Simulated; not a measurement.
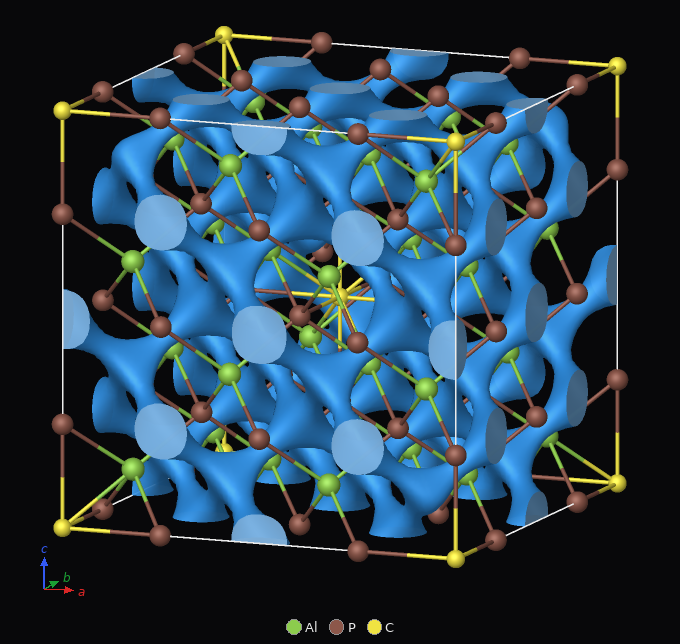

Crystal voids of Al$_{16}$P$_{16}$C (I-43m): the blue surface encloses the regions where the procrystal electron density, the sum of the densities of spherically averaged neutral Hartree-Fock atoms, is below 0.01 e/bohr³ (1×1×1 cells, view slightly off an axis). No self-consistent density enters. Pale faces close the region where the drawn box cuts it. The usual level for crystal voids is 0.002 e/bohr³; this crystal has almost no region below it, so a higher level is used, which marks the interstitial space of lowest density.

The cell is taken from the geometry relaxed in a fixed cell with DFT PBE, scalar-relativistic, plane waves, PAW.

```
Al P C
1.0
    11.01468    0.00000    0.00000
     0.00000   11.01468    0.00000
     0.00000    0.00000   11.01468
Al P C
32 32 2
Direct
  0.12500 0.37341 0.37341
  0.37341 0.37341 0.12500
  0.12659 0.87341 0.37500
  0.37500 0.12659 0.87341
  0.37500 0.87341 0.12659
  0.12659 0.62500 0.12659
  0.87341 0.12659 0.37500
  0.12659 0.37500 0.87341
  0.12710 0.12710 0.12710
  0.37290 0.37290 0.62710
  0.62710 0.37290 0.37290
  0.37341 0.12500 0.37341
  0.87341 0.37500 0.12659
  0.62500 0.12659 0.12659
  0.37290 0.62710 0.37290
  0.12659 0.12659 0.62500
  0.62500 0.87341 0.87341
  0.87341 0.87341 0.62500
  0.62659 0.37341 0.87500
  0.87500 0.62659 0.37341
  0.87500 0.37341 0.62659
  0.62659 0.12500 0.62659
  0.37341 0.62659 0.87500
  0.62659 0.87500 0.37341
  0.62710 0.62710 0.62710
  0.87290 0.87290 0.12710
  0.12710 0.87290 0.87290
  0.87341 0.62500 0.87341
  0.37341 0.87500 0.62659
  0.12500 0.62659 0.62659
  0.87290 0.12710 0.87290
  0.62659 0.62659 0.12500
  0.00000 0.50000 0.25000
  0.25000 0.50000 0.00000
  0.50000 0.50000 0.74823
  0.24951 0.24951 0.75049
  0.74823 0.50000 0.50000
  0.50000 0.25177 0.50000
  0.75049 0.24951 0.24951
  0.50000 0.00000 0.25000
  0.50000 0.74823 0.50000
  0.25177 0.50000 0.50000
  0.50000 0.50000 0.25177
  0.25049 0.25049 0.25049
  0.25000 0.00000 0.50000
  0.50000 0.25000 0.00000
  0.24951 0.75049 0.24951
  0.00000 0.25000 0.50000
  0.50000 0.00000 0.75000
  0.75000 0.00000 0.50000
  0.00000 0.00000 0.24823
  0.74951 0.74951 0.25049
  0.24823 0.00000 0.00000
  0.00000 0.75177 0.00000
  0.25049 0.74951 0.74951
  0.00000 0.50000 0.75000
  0.00000 0.24823 0.00000
  0.75177 0.00000 0.00000
  0.00000 0.00000 0.75177
  0.75049 0.75049 0.75049
  0.75000 0.50000 0.00000
  0.00000 0.75000 0.50000
  0.74951 0.25049 0.74951
  0.50000 0.75000 0.00000
  0.50000 0.50000 0.50000
  0.00000 0.00000 0.00000
```

Question: What share of the cell is void by this measure?

Answer: The voids take about 11 % of the cell (150 Å³ of 1336.3 Å³) and are bounded by about 580 Å² of surface per cell.

Question: Are the voids connected in the whole crystal?

Answer: Where they connect, they form a three-dimensional network.

Question: How low does the density fall, and where?

Answer: To about 0.0066 e/bohr³ near 0.00, 0.50, 0.50 (fractional), 2.4 Å from the nearest nucleus.

Question: At what density do the voids first join through the crystal?

Answer: At about 0.0088 e/bohr³, as a three-dimensional network.

The PBE relaxation behind this (33 atoms in its input) took 48 s on 4 threads of Arm Neoverse V1, with a peak memory of 1.4 GiB. Command: `dft run input.yaml --threads 4 --pin off --max-ram 8192MiB --backend cpu --events-out ev --progress --plain --runs-dir out`. The host was shared, and the program was a development build.
